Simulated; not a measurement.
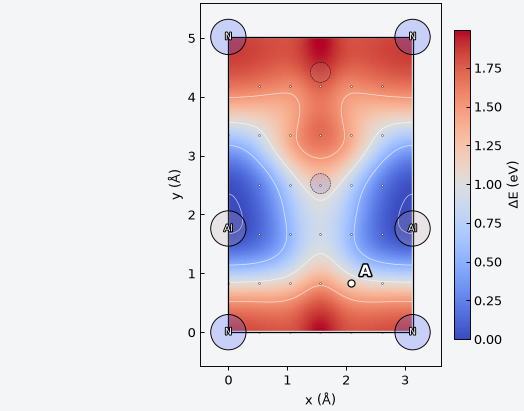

F on an AlN(100) slab cut from the P6_3mc phase, its upper half relaxed before the scan (8 atoms of substrate and one adsorbate in a 1 × 1 cell). F is moved over the surface cell; relaxed at each place: the height of the adsorbate's atoms; substrate rigid; the origin of the map has the adsorbate above N8. Places are given modulo a cell vector. The map is drawn in real space over the plane of the surface. The scan uses a 6 × 6 grid; 24 points were computed and 12 follow by symmetry. Energies: eV, counted from the lowest grid point. With one adsorbate in each 1 × 1 cell, its nearest image is 3.1 Å away, so neighbouring adsorbates interact. Theory: DFT PBE, scalar-relativistic, plane waves, PAW. Settings: cutoff 420 eV, k-mesh 9×6×1, gaussian smearing 0.05 eV, spin-polarised.

Drawn: a smooth colour map with a few white contour lines, dots at the grid points, labelled circles for the atoms of the top layer and small ones for the second layer, the outline of one cell of the plane, the point A. Between grid points the surface is interpolated.

**Is A at rest? If not, where is it pushed?**

A, at (4/6, 1/6) of the cell vectors, is not a stationary point. The computed force is 1.4 eV/Å in the plane, pointing up in the picture (components 0.5 and 1.3 eV/Å).

PAW datasets: the set soft_1.

Time and hardware: the run behind this (9 atoms in its input) took 42 min of wall time on 2 threads of Arm Neoverse V2. Launch command: `dft run input.yaml --threads 2 --pin off --max-ram 6144MiB --backend cpu --events-out ev --progress --plain --runs-dir out`. The host was shared, so the time is rough. The program was a development build.
